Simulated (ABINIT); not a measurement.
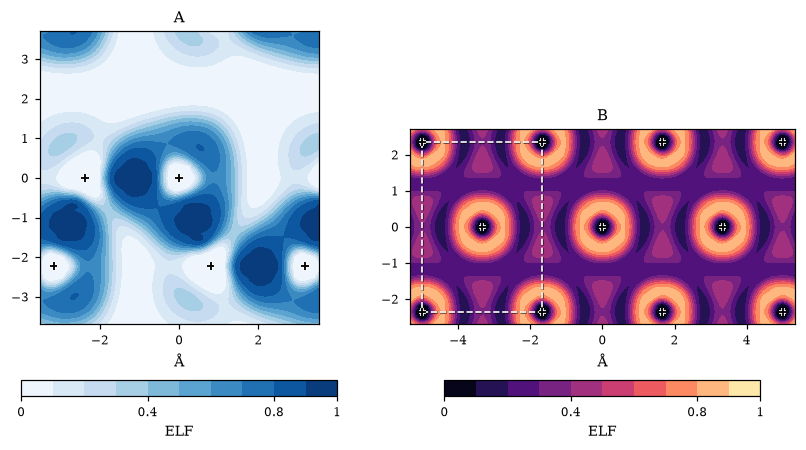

The ELF of 2 systems, each on a plane through atoms (crosses mark nuclei in the plane).

The calculation used ABINIT 10.8.3, Kohn-Sham DFT of a periodic cell, HSE06, SPMS NC PBE v1.0.

System 1: AlP, the (110) plane of the conventional cell. Space group P6₃mc; a structure from a database of computed crystals, not necessarily the ambient phase.

System 2: Nb, the (101̄) plane of the conventional cell. Space group Im-3m.

Question: Which map belongs to which system?

Answer: Panel A is system 1, AlP: the plane holds P and Al. Al–P (2.37 Å): the ELF peaks at about 0.95 between the atoms: a shared electron pair. Panel B is system 2, Nb: the plane holds Nb. Nb–Nb (2.88 Å): the ELF is about 0.25 at the midpoint; no localised pair shows between them.

Of two timed runs behind this (HSE06 single point), the shorter took 8.8 min of wall time and the longer 25 min, on 4 to 8 MPI ranks of Arm Neoverse V1. The hosts were shared, so the times are rough.
